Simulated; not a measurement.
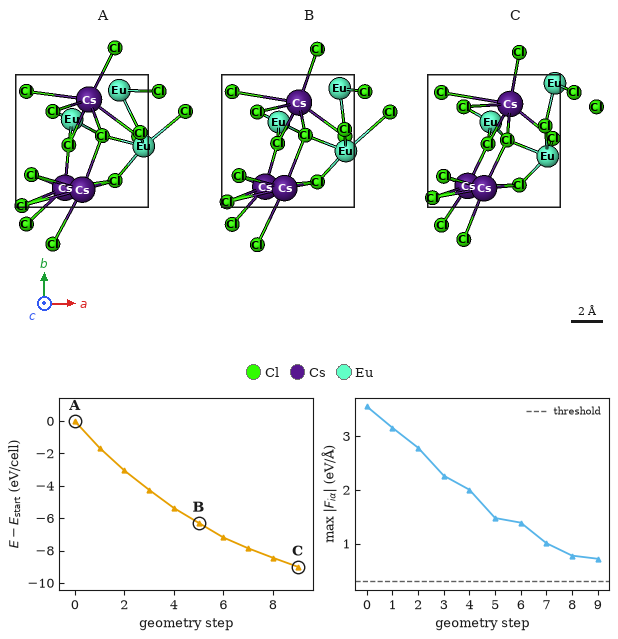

Frames of a relaxation of an amorphous cell of composition CsEuCl3 (coarse preliminary run), marked on the history of the run. The picture is a ball-and-stick view of the cell of the calculation, seen along the c axis.

The calculation used DFT PBE, scalar-relativistic, plane waves, PAW. Settings: plane-wave cutoff 420 eV; k-point mesh 1 × 1 × 1; occupations gaussian; smearing width 0.1 eV; collinear spin; atoms relaxed in a fixed cell; force threshold 0.3 eV/Å; at most 10 steps.

Question: What happens along the run?

Answer: The relaxation stopped without meeting its thresholds, so the last structure isn't shown to be converged. It used up its limit of 10 steps. The energy falls by 8.993 eV per cell of the calculation in 9 geometry steps. Largest force component: 3.6 eV/Å at the start, 0.72 eV/Å at the end. An Eu atom moves most: 1.62 Å roughly along [3 1 −1]. Largest moves by element: Eu 1.62 Å, Cs 0.80 Å, Cl 0.67 Å. The cell doesn't change. Some distances before and after: Cl–Eu 4.358 → 2.971 Å, Eu–Eu 3.595 → 4.844 Å, Cl–Eu 3.927 → 2.737 Å, Cl–Cs 4.367 → 3.275 Å. New near contacts form, among them: Cl–Eu (3.93 → 2.74 Å), Cl–Eu (3.93 → 2.91 Å), Cl–Eu (4.36 → 2.97 Å). Among the angles between lasting bonds that change: Cl–Eu–Cl 146.0° → 112.6°, Cs–Cl–Eu 138.2° → 112.5°, Cs–Cl–Eu 115.8° → 90.7°. Cost: 61 s on 8 threads of Arm Neoverse V1, on a shared host, peak memory 0.87 GiB. From step 0 to 5: an Eu atom moves most (0.94 Å), energy −6.282 eV per cell of the calculation. From step 5 to 9: an Eu atom moves most (0.71 Å), energy −2.712 eV per cell of the calculation.

Limits of the set-up: 4f states are treated without a Hubbard U.
